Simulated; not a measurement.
# Ba₂OsH₆: geometry relaxation (part 1 of 2)

- system: Ba₂OsH₆ (Fm-3m, 9 atoms in the cell)
- method: DFT, PBEsol, plane waves, PAW, no spin polarisation

The structure derives from a Materials Project entry.

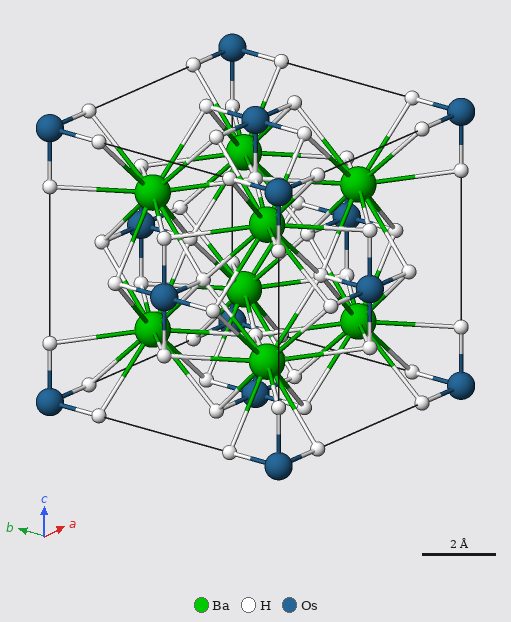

Fig. 1: The input geometry (ball-and-stick view of the cell 4 times as large as that of the calculation, set on its symmetry axes, seen at an oblique angle).

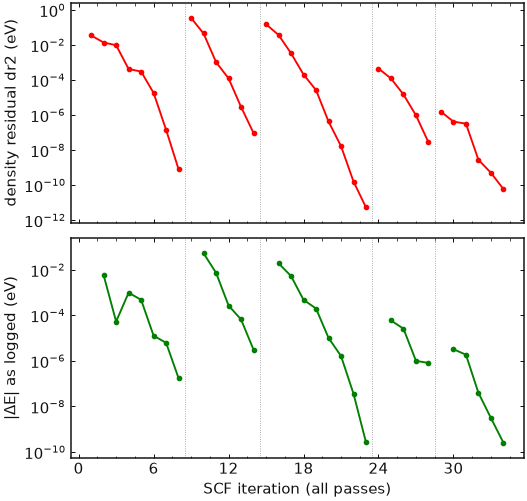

Fig. 2: Convergence of the self-consistent field: density residual dr2 and size of the energy change against the SCF iteration. The dotted lines part the SCF passes of the relaxation: geometry steps, rejected trials and re-solves on a re-selected basis. The 5 passes take 5 to 9 iterations each, 34 in all.

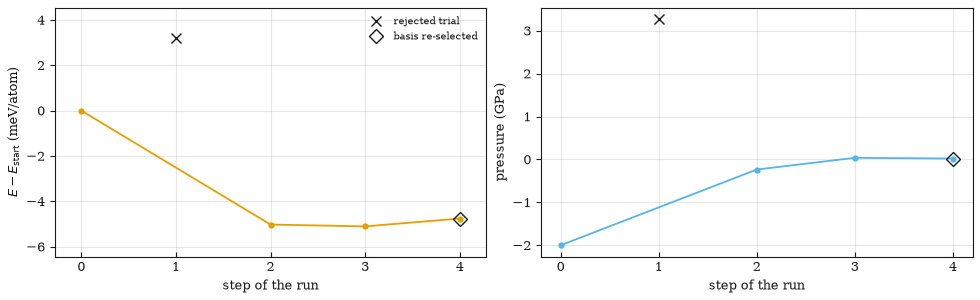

Fig. 3: Progress of the relaxation, step by step (the first geometry is step 0 here and step 1 in the log).

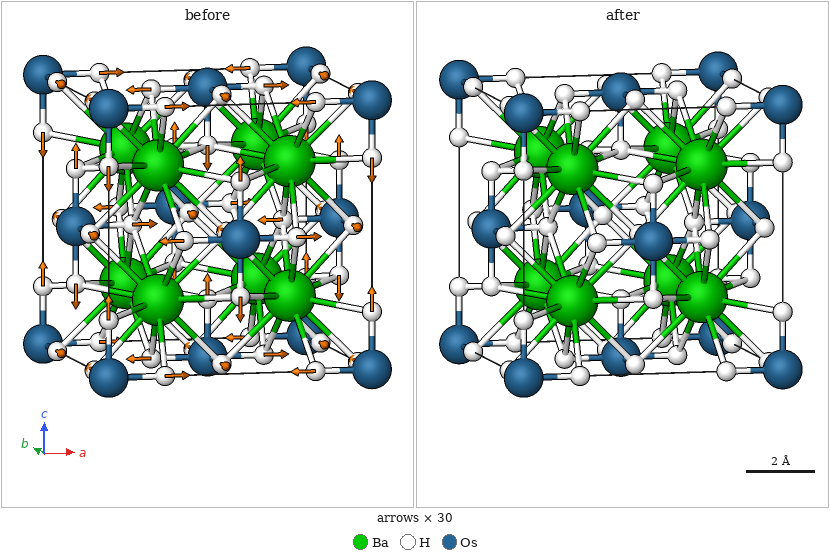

Fig. 4: Before (left) and after (right) the relaxation, at one scale (ball-and-stick view of the cell 4 times as large as that of the calculation, set on its symmetry axes, seen slightly off an axis). The orange arrows give the displacements (without the part carried along by the change of the cell), magnified 30 times. After 3 geometry steps the energy has fallen by 5.1 meV per atom. Largest force component: 0.018 eV/Å at the start, 0.0052 eV/Å at the end. Pressure: −2.00 GPa at the start and 0.02 GPa at the end. The line search rejected the trial step at point 1 (counted from 0) and went back. The largest moves relative to the cell, 0.026 Å, are those of H3, H4, H5, H6, H7 and H8. Ba and Os stay in place. The drawn cell changes as follows: a = b = c 8.092 → 7.961 Å (−1.6 %); the volume changes by −4.8 %. Among the contacts that change: Ba1–H3 2.876 → 2.826 Å. The space group stays Fm-3m (No. 225). A last SCF at the same geometry on a re-selected plane-wave basis shifts the energy by +0.3 meV per atom. (Atoms are counted from 1 in the order of the input.)

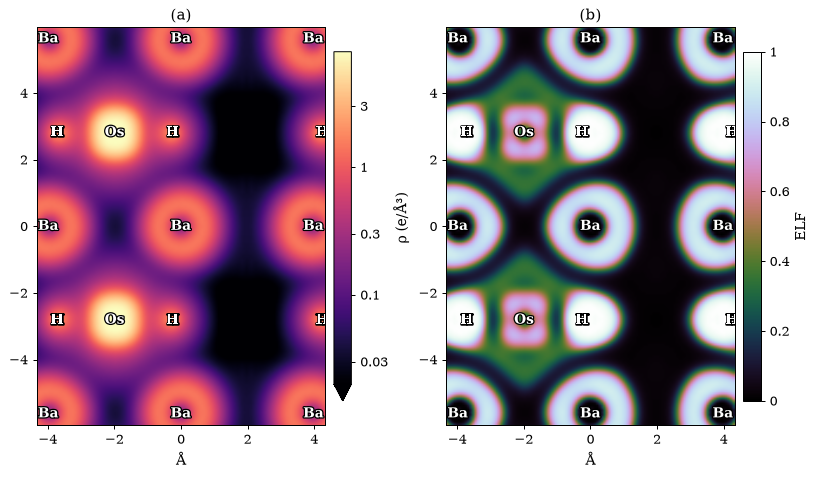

Fig. 5: (a) valence charge density (pseudo); (b) electron localisation function on the (011) plane of the conventional cell. Os–H (1.73 Å): the density is about 1.2 e/Å³ at the midpoint, with its minimum of 0.72 e/Å³ about 1.1 Å from Os; the ELF climbs to about 1 towards the hydrogen, as it does in any bond to H. Ba–H (2.83 Å): ρ at the midpoint is about 0.17 e/Å³, with its minimum of 0.12 e/Å³ about 1.7 Å from Ba; the ELF climbs to about 1 towards the hydrogen. Away from the nuclei the density in this plane falls to 0.007 e/Å³ at its lowest. The strong features right at Ba and Os lie inside the PAW spheres (semicore, d or f shells) and say nothing about bonding. The fields are those of the smooth PAW valence density.

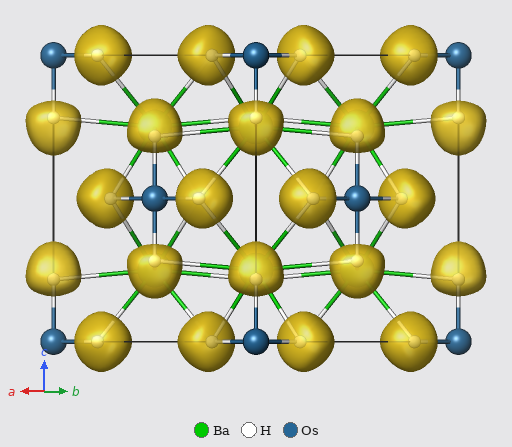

Fig. 6: Isosurface of the ELF at 0.75 (yellow), seen along [110]. Core shells and regions of very low density are left out. Sticks mark near contacts. The outline is the cell set on symmetry axes. Values along the shortest contacts: Os–H (1.73 Å): the ELF climbs to about 1 towards the hydrogen. Ba–H (2.83 Å): the ELF climbs to about 1 towards the hydrogen.

These pictures come from the run below.

**Input file**
```yaml
crystal:
  lattice:
    - [0.0, 4.04620784, 4.04620784]
    - [4.04620784, 0.0, 4.04620784]
    - [4.04620784, 4.04620784, 0.0]
  atoms:
    - { symbol: Ba, position: [0.75, 0.75, 0.75] }
    - { symbol: Ba, position: [0.25, 0.25, 0.25] }
    - { symbol: H, position: [0.78591709, 0.78591709, 0.21408291] }
    - { symbol: H, position: [0.21408291, 0.78591709, 0.21408291] }
    - { symbol: H, position: [0.78591709, 0.21408291, 0.21408291] }
    - { symbol: H, position: [0.21408291, 0.21408291, 0.78591709] }
    - { symbol: H, position: [0.78591709, 0.21408291, 0.78591709] }
    - { symbol: H, position: [0.21408291, 0.78591709, 0.78591709] }
    - { symbol: Os, position: [0.0, 0.0, 0.0] }
kpoints:
  mp_grid: { grid: [4, 4, 4] }
hamiltonian:
  xc: pbesol
scf:
  occupations: { method: fermi_dirac, width: 0.03 }
relax:
  f_tol: 0.01
  cell: {}
  max_steps: 120
output:
  write_density: true
  write_potential: true
  elf: true
  volumetric_format: npy
```

Run as:
```bash
dft run input.yaml --threads 4 --pin off --max-ram 4608MiB --backend cpu --events-out ev --progress --plain --runs-dir out
```

**Output**
```
Engine: dft, aarch64-unknown-linux-gnu
Pseudopotentials: kind: paw
Pseudopotential: Ba, paw, valence charge 10, recommended cutoff 420 eV (normal), Ba.paw
Pseudopotential: H, paw, valence charge 1, recommended cutoff 420 eV (normal), H.paw
Pseudopotential: Os, paw, valence charge 16, recommended cutoff 420 eV (normal), Os.paw
Functional definition: PBEsol
  exchange = pbesol_x
  correlation = pbesol_c
Crystal: 9 atoms, lattice volume = 132.487 Å³
Basis set: ecut = 420 eV, 2637 PW (Γ), exchange–correlation on 80×80×80 points (8 copies of the dense FFT grid, shifted against one another)
Bands: 30, of which v1, the nominal top of the filled ones, is band 21 counted from 1 (20 counted from 0)
Symmetry: 48 space group operations
Space group: Fm-3m (ITA 225), of the structure as read, at distance tolerance 5.1e-5 Å
k-points: 8 of 64
Non-local potential: Ba, projectors of the file, l = 0: 3, l = 1: 2, l = 2: 2, l = 3: 2
Non-local potential: H, projectors of the file, l = 0: 2, l = 1: 1
Non-local potential: Os, projectors of the file, l = 0: 3, l = 1: 2, l = 2: 2, l = 3: 1
PAW form: soft (Blöchl's): semilocal exchange-correlation on the pseudo side does not see the compensation charge
PAW frozen core: Ba, regenerated for the run's functional, and the local potential with it (the file was generated under x = pbe(κ = 0.804, μ = 0.2195149727645171), c = pbe(β = 0.06672455060314922))
PAW frozen core: Os, regenerated for the run's functional, and the local potential with it (the file was generated under x = pbe(κ = 0.804, μ = 0.2195149727645171), c = pbe(β = 0.06672455060314922))
PAW one-centre angular grid: Ba, 194 points (default); XC on 64 Gauss nodes
PAW one-centre angular grid: H, 110 points (default); XC on 64 Gauss nodes
PAW one-centre angular grid: Os, 590 points (default); XC on 64 Gauss nodes
Initial density: superposition of atomic densities (neutral atoms: chi_scale 0, normalization atom), corrected by the library's trained network
Initial wavefunctions: pseudopotential atomic-orbital guess
Functional: x = pbesol(κ = 0.804, μ = 0.12345679012345678), c = pbesol(β = 0.046)
SCF iter   1: F=—  HF=-23075.182109 eV  |F-HF|=—  |Δ(HF+E_count)|=         —  Δρ=6.06e-3  dr2=3.45e-2  ethr=1.77e-3  ⟨swp⟩=9.5  Hψ=1410  notcnv=0
preconditioner: auto → Resta (q_TF=auto, 2.253 Å⁻¹)  ε∞=3.8  [insulator: Δε(μ)=1.900 eV  Ē_g=10.640 eV  σ=0.030 eV  W_gap=1.00  n_scr=26 (ndim 8)  ℏωp=17.7 eV  f_vac=0.049  D(μ)=0.00/eV (n_scr^D=0)  ε∞_Penn≈3.8]
SCF iter   2: F=—  HF=-23075.176370 eV  |F-HF|=—  |Δ(HF+E_count)|=   5.74e-3  Δρ=3.01e-3  dr2=1.36e-2  ethr=8.22e-5  ⟨swp⟩=2.1  Hψ=478  notcnv=0  defer=22
SCF iter   3: F=—  HF=-23075.176423 eV  |F-HF|=—  |Δ(HF+E_count)|=   5.31e-5  Δρ=1.92e-3  dr2=9.58e-3  ethr=3.24e-5  ⟨swp⟩=2.5  Hψ=367  notcnv=0  defer=22
SCF iter   4: F=—  HF=-23075.175445 eV  |F-HF|=—  |Δ(HF+E_count)|=   9.78e-4  Δρ=3.81e-4  dr2=4.18e-4  ethr=2.28e-5  ⟨swp⟩=2.0  Hψ=307  notcnv=0  defer=22
SCF iter   5: F=—  HF=-23075.175924 eV  |F-HF|=—  |Δ(HF+E_count)|=   4.79e-4  Δρ=2.77e-4  dr2=3.00e-4  ethr=9.95e-7  ⟨swp⟩=2.0  Hψ=343  notcnv=0  defer=22
SCF iter   6: F=—  HF=-23075.175911 eV  |F-HF|=—  |Δ(HF+E_count)|=   1.26e-5  Δρ=7.01e-5  dr2=1.80e-5  ethr=7.14e-7  ⟨swp⟩=2.0  Hψ=285  notcnv=0  defer=22
SCF iter   7: F=—  HF=-23075.175917 eV  |F-HF|=—  |Δ(HF+E_count)|=   6.18e-6  Δρ=8.18e-6  dr2=1.42e-7  ethr=4.28e-8  ⟨swp⟩=2.0  Hψ=328  notcnv=0  defer=22
SCF iter   8: F=-23075.175917 eV  HF=-23075.175917 eV  |F-HF|=2.34e-9  |Δ(HF+E_count)|=   1.71e-7  Δρ=8.15e-7  dr2=7.88e-10  ethr=2.38e-10  ⟨swp⟩=9.1  Hψ=1508  notcnv=0
SCF 1 converged in 8 iterations: F = -23075.175917 eV  dr2 = 7.88e-10
  greatest PAW one-centre occupation: 1.000 electrons in one spin orbital (limit 2), on the Os atom at site 8 (counted from 0), in its partial waves of l = 0
relax step   1: F+E_penalty+E_count = -23075.17591746 eV  Δ(F+E_penalty+E_count) = +0.000e0 eV  max|allowed force component| = 1.762e-2 eV/Å  Δτ_max = 0.0000 Å  P = -2.000 GPa  Ω = 132.487 Å³  (8 SCF iters, dr2 threshold 1.00e-7 eV, accepted)
Crystal: 9 atoms, lattice volume = 118.317 Å³
Basis set: ecut = 420 eV, 2277 PW (Γ), exchange–correlation on 80×80×80 points (8 copies of the dense FFT grid, shifted against one another)
Initial density: handed on by an earlier stage of this run
Initial wavefunctions: those handed on with the density
iter 1 solved again at ethr=8.05e-4 eV; its pass at ethr=3.10e-3 eV (dr2=3.38e-1 eV) is discarded
SCF iter   1: F=—  HF=-23075.206764 eV  |F-HF|=—  |Δ(HF+E_count)|=         —  Δρ=1.37e-2  dr2=3.43e-1  ethr=8.05e-4  ⟨swp⟩=1.5  Hψ=1441  notcnv=0
preconditioner: auto → Resta (q_TF=auto, 2.296 Å⁻¹)  ε∞=4.0  [insulator: Δε(μ)=1.698 eV  Ē_g=10.864 eV  σ=0.030 eV  W_gap=1.00  n_scr=26 (ndim 8)  ℏωp=18.7 eV  f_vac=0.008  D(μ)=0.00/eV (n_scr^D=0)  ε∞_Penn≈4.0]
SCF iter   2: F=—  HF=-23075.153952 eV  |F-HF|=—  |Δ(HF+E_count)|=   5.28e-2  Δρ=5.59e-3  dr2=4.49e-2  ethr=8.05e-4  ⟨swp⟩=2.0  Hψ=324  notcnv=0
SCF iter   3: F=—  HF=-23075.146631 eV  |F-HF|=—  |Δ(HF+E_count)|=   7.32e-3  Δρ=9.57e-4  dr2=1.03e-3  ethr=1.07e-4  ⟨swp⟩=2.2  Hψ=367  notcnv=0
SCF iter   4: F=—  HF=-23075.146899 eV  |F-HF|=—  |Δ(HF+E_count)|=   2.68e-4  Δρ=1.86e-4  dr2=1.22e-4  ethr=2.46e-6  ⟨swp⟩=2.0  Hψ=419  notcnv=0  defer=1
SCF iter   5: F=—  HF=-23075.146964 eV  |F-HF|=—  |Δ(HF+E_count)|=   6.52e-5  Δρ=4.76e-5  dr2=2.88e-6  ethr=2.91e-7  ⟨swp⟩=2.0  Hψ=267  notcnv=0  defer=1
SCF iter   6: F=-23075.146967 eV  HF=-23075.146967 eV  |F-HF|=1.35e-7  |Δ(HF+E_count)|=   3.07e-6  Δρ=8.54e-6  dr2=9.23e-8  ethr=2.14e-9  ⟨swp⟩=9.4  Hψ=1618  notcnv=0
SCF 2 converged in 6 iterations: F = -23075.146967 eV  dr2 = 9.23e-8
relax step   2: F+E_penalty+E_count = -23075.14696724 eV  Δ(F+E_penalty+E_count) = +2.895e-2 eV  max|allowed force component| = 3.080e-2 eV/Å  Δτ_max = 0.0638 Å  P = +3.277 GPa  Ω = 118.317 Å³  energy of the carried Pulay correction = +7.991e-3 eV  (6 SCF iters, dr2 threshold 9.00e-7 eV, rejected (line search))
Crystal: 9 atoms, lattice volume = 126.746 Å³
Basis set: ecut = 420 eV, 2445 PW (Γ), exchange–correlation on 80×80×80 points (8 copies of the dense FFT grid, shifted against one another)
iter 1 solved again at ethr=3.52e-4 eV; its pass at ethr=3.10e-3 eV (dr2=1.48e-1 eV) is discarded
SCF iter   1: F=—  HF=-23075.245050 eV  |F-HF|=—  |Δ(HF+E_count)|=         —  Δρ=8.53e-3  dr2=1.51e-1  ethr=3.52e-4  ⟨swp⟩=1.6  Hψ=1379  notcnv=0
preconditioner: auto → Resta (q_TF=auto, 2.270 Å⁻¹)  ε∞=3.8  [insulator: Δε(μ)=2.035 eV  Ē_g=10.787 eV  σ=0.030 eV  W_gap=1.00  n_scr=26 (ndim 8)  ℏωp=18.1 eV  f_vac=0.038  D(μ)=0.00/eV (n_scr^D=0)  ε∞_Penn≈3.8]
SCF iter   2: F=—  HF=-23075.225742 eV  |F-HF|=—  |Δ(HF+E_count)|=   1.93e-2  Δρ=4.24e-3  dr2=3.68e-2  ethr=3.52e-4  ⟨swp⟩=3.0  Hψ=406  notcnv=0
SCF iter   3: F=—  HF=-23075.220465 eV  |F-HF|=—  |Δ(HF+E_count)|=   5.28e-3  Δρ=1.96e-3  dr2=3.32e-3  ethr=8.76e-5  ⟨swp⟩=2.6  Hψ=440  notcnv=0  defer=17
SCF iter   4: F=—  HF=-23075.220943 eV  |F-HF|=—  |Δ(HF+E_count)|=   4.78e-4  Δρ=2.65e-4  dr2=2.02e-4  ethr=7.91e-6  ⟨swp⟩=2.0  Hψ=374  notcnv=0  defer=17
SCF iter   5: F=—  HF=-23075.221141 eV  |F-HF|=—  |Δ(HF+E_count)|=   1.98e-4  Δρ=1.21e-4  dr2=2.64e-5  ethr=4.80e-7  ⟨swp⟩=2.0  Hψ=307  notcnv=0  defer=17
SCF iter   6: F=—  HF=-23075.221151 eV  |F-HF|=—  |Δ(HF+E_count)|=   1.02e-5  Δρ=1.48e-5  dr2=4.24e-7  ethr=6.28e-8  ⟨swp⟩=2.0  Hψ=315  notcnv=0  defer=17
SCF iter   7: F=—  HF=-23075.221150 eV  |F-HF|=—  |Δ(HF+E_count)|=   1.62e-6  Δρ=3.17e-6  dr2=1.66e-8  ethr=1.01e-9  ⟨swp⟩=2.1  Hψ=361  notcnv=0  defer=17
SCF iter   8: F=—  HF=-23075.221150 eV  |F-HF|=—  |Δ(HF+E_count)|=   3.58e-8  Δρ=3.77e-7  dr2=1.58e-10  ethr=3.95e-11  ⟨swp⟩=2.1  Hψ=363  notcnv=0  defer=17
SCF iter   9: F=-23075.221150 eV  HF=-23075.221150 eV  |F-HF|=3.64e-12  |Δ(HF+E_count)|=  2.62e-10  Δρ=6.27e-8  dr2=5.26e-12  ethr=1.00e-12  ⟨swp⟩=6.2  Hψ=1108  notcnv=0
SCF 3 converged in 9 iterations: F = -23075.221150 eV  dr2 = 5.26e-12
relax step   3: F+E_penalty+E_count = -23075.22114968 eV  Δ(F+E_penalty+E_count) = -4.523e-2 eV  max|allowed force component| = 6.678e-3 eV/Å  Δτ_max = 0.0252 Å  P = -0.236 GPa  Ω = 126.746 Å³  energy of the carried Pulay correction = +3.132e-3 eV  (9 SCF iters, accepted)
Crystal: 9 atoms, lattice volume = 126.125 Å³
iter 1 solved again at ethr=1.02e-6 eV; its pass at ethr=3.10e-3 eV (dr2=4.27e-4 eV) is discarded
SCF iter   1: F=—  HF=-23075.221957 eV  |F-HF|=—  |Δ(HF+E_count)|=         —  Δρ=5.04e-4  dr2=4.47e-4  ethr=1.02e-6  ⟨swp⟩=2.0  Hψ=1270  notcnv=0
preconditioner: auto → Resta (q_TF=auto, 2.271 Å⁻¹)  ε∞=3.8  [insulator: Δε(μ)=1.873 eV  Ē_g=10.763 eV  σ=0.030 eV  W_gap=1.00  n_scr=26 (ndim 8)  ℏωp=18.1 eV  f_vac=0.026  D(μ)=0.00/eV (n_scr^D=0)  ε∞_Penn≈3.8]
SCF iter   2: F=—  HF=-23075.221898 eV  |F-HF|=—  |Δ(HF+E_count)|=   5.89e-5  Δρ=2.34e-4  dr2=1.21e-4  ethr=1.02e-6  ⟨swp⟩=2.0  Hψ=311  notcnv=0
SCF iter   3: F=—  HF=-23075.221873 eV  |F-HF|=—  |Δ(HF+E_count)|=   2.57e-5  Δρ=1.17e-4  dr2=1.47e-5  ethr=2.88e-7  ⟨swp⟩=2.0  Hψ=302  notcnv=0
SCF iter   4: F=—  HF=-23075.221874 eV  |F-HF|=—  |Δ(HF+E_count)|=   9.94e-7  Δρ=1.76e-5  dr2=9.47e-7  ethr=3.51e-8  ⟨swp⟩=2.0  Hψ=312  notcnv=0
SCF iter   5: F=-23075.221874 eV  HF=-23075.221874 eV  |F-HF|=3.02e-8  |Δ(HF+E_count)|=   8.01e-7  Δρ=4.26e-6  dr2=2.73e-8  ethr=3.31e-10  ⟨swp⟩=9.0  Hψ=1494  notcnv=0
SCF 4 converged in 5 iterations: F = -23075.221874 eV  dr2 = 2.73e-8
```

Time and hardware: the PBEsol relaxation behind this (9 atoms in its input) took 3.2 s of wall time on 4 threads of Arm Neoverse V2, with a peak memory of 0.45 GiB. The host was shared, so the time is rough. The program was a development build.
